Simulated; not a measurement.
CeCo3B2 (P6/mmm, No. 191): the end point of a relaxation with DFT PBEsol, scalar-relativistic, plane waves, PAW.

```yaml
crystal:
  lattice:
    - [4.98895, 0.00000, 0.00000]
    - [-2.49448, 4.32056, 0.00000]
    - [0.00000, 0.00000, 2.97081]
  atoms:
    - { symbol: Ce, position: [0.00000, 0.00000, 0.00000] }
    - { symbol: Co, position: [0.50000, 0.00000, 0.50000] }
    - { symbol: Co, position: [0.50000, 0.50000, 0.50000] }
    - { symbol: Co, position: [0.00000, 0.50000, 0.50000] }
    - { symbol: B, position: [0.33333, 0.66667, 0.00000] }
    - { symbol: B, position: [0.66667, 0.33333, 0.00000] }
```

What will a projected-potential map along [001] show? Computed as the sum of neutral-atom potentials (tabulated electron scattering factors, B = 0.5 Å²) projected along the beam and smoothed by 0.25 Å; brighter is more positive.

The columns repeat on a hexagonal net with a repeat of 4.99 Å (plane group p6mm). The brightest columns hold 1 Ce per repeat; in falling brightness follow 1 Co (about 50 %), 1 B (about 15 %). Brightness is counted from the darkest point of the image. The closest visible columns (Co and B) are 1.44 Å apart in projection. Along the beam the structure repeats every 2.97 Å (by the cell; the image doesn't show it).

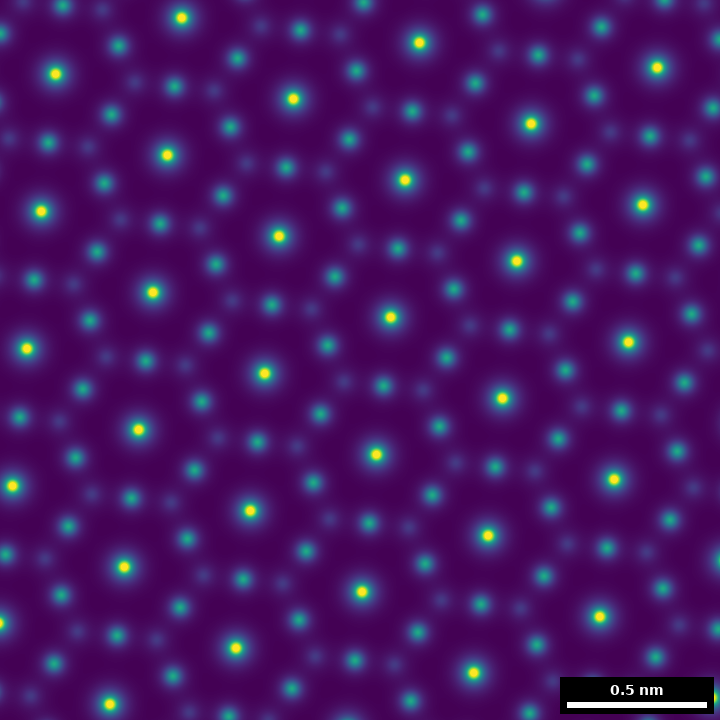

The simulated image.

The PBEsol cell relaxation behind this (6 atoms in its input) took 61 s (wall time) on 8 threads (processor not recorded). The command was `dft run input.yaml --threads 8 --pin off --max-ram 12288MiB --backend cpu --events-out ev --progress --plain --runs-dir out`. The program was a development build.
